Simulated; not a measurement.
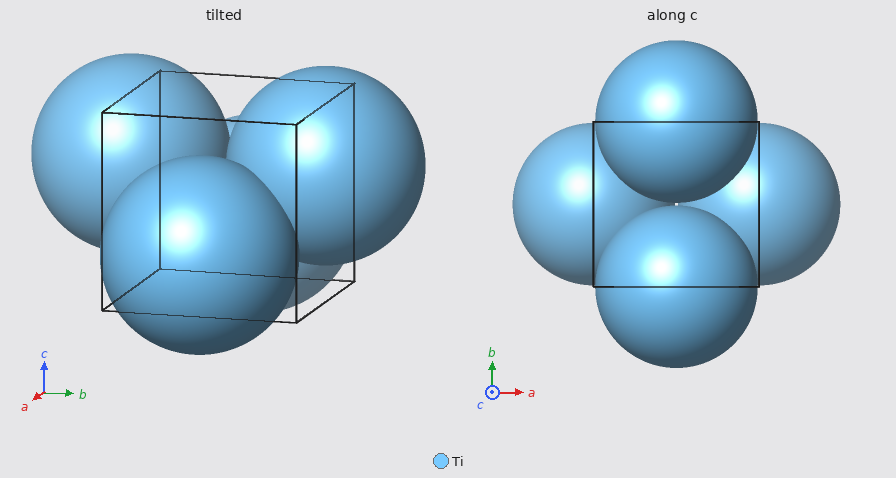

A space-filling rendering, viewed slightly off an axis and along the c axis. Lines trace the edges of the conventional unit cell.

Unit-cell dimensions: a = 3.25 Å, b = 3.25 Å, c = 3.25 Å, α = 90.00°, β = 90.00°, γ = 90.00°.

**How many atoms are there in one cell?**

2 (titanium), counting shared atoms by their share.

**Give the space group.**

P4/nmm (No. 129), with Ti on 2c.

Its origin is a measured structure from the Crystallography Open Database. The cell was then strained or its atoms displaced on purpose. It went into a calculation with the program.

At this level of theory the run's own cell isn't at rest (force components up to 1.9 eV/Å), so its distances can differ from those at equilibrium, the more so the softer the solid.

The r2SCAN single point behind this (2 atoms in its input) needed 12 s of wall time on 2 threads of Intel Xeon Platinum 8488C (Sapphire Rapids), with a peak memory of 0.67 GiB. The host was shared, so the time is rough. The program was a development build.
